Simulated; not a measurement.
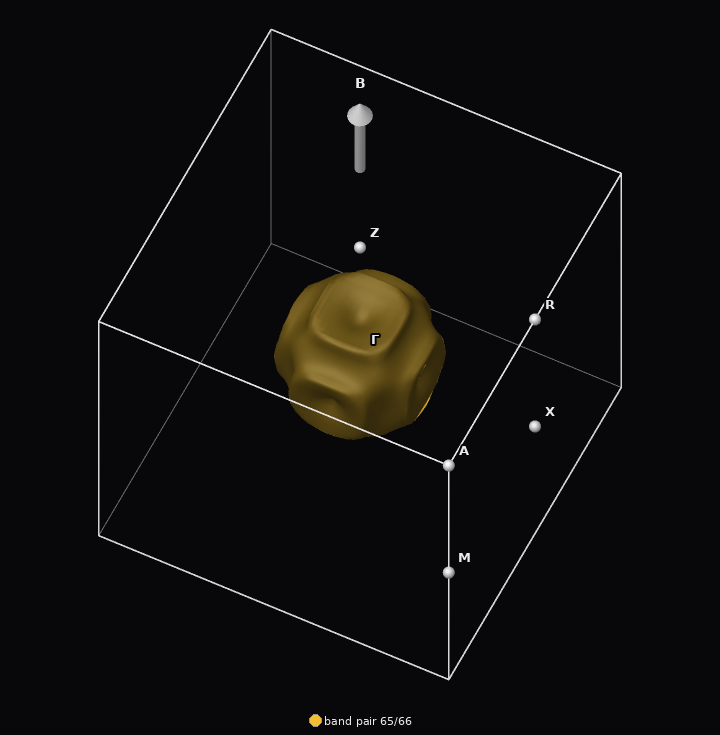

A band of TlPd$_{3}$ in space group P4/mmm with a closed pocket at the Fermi level (other bands may have more); the arrow B points along [001]. One band is drawn. The brighter face of a sheet looks towards empty states. Conventional cell: a = 4.05 Å, b = 4.05 Å, c = 4.07 Å, α = 90.00°, β = 90.00°, γ = 90.00°.

Level of theory: DFT PBE, spin-orbit coupling, plane waves, PAW; levels and slopes on a dense k mesh at the converged density. Non-magnetic. With an inversion centre and no moment every band is doubly degenerate; a pair is shown and named once. k mesh for the levels: 18×18×18. Unrelaxed database geometry. The cell comes from a database of computed structures, not from a measurement.

### Estimate the largest cross-section normal to [001], and the quantum-oscillation frequency for a field along [001], of the pocket of band pair 65/66 at Γ.

The hole pocket of band pair 65/66 at Γ: about 0.29 Å⁻², so F = ħA/2πe ≈ 3.1 kT; it holds 0.073 holes per cell.

A band edge lies within 0.03 eV of the Fermi level, so pockets and density of states there aren't settled. Necks and pockets thinner than about two mesh steps aren't resolved, so separate pockets may in truth be joined.

Run time: the run behind this (4 atoms in its input) needed 12 min of wall time on one thread of Intel Xeon Platinum 8488C (Sapphire Rapids), with a peak memory of 2.4 GiB. The command was `dft run input.yaml --threads 1 --pin off --max-ram 3072MiB --backend cpu --events-out ev --progress --plain --runs-dir out`. The host was shared, and the program was a development build.
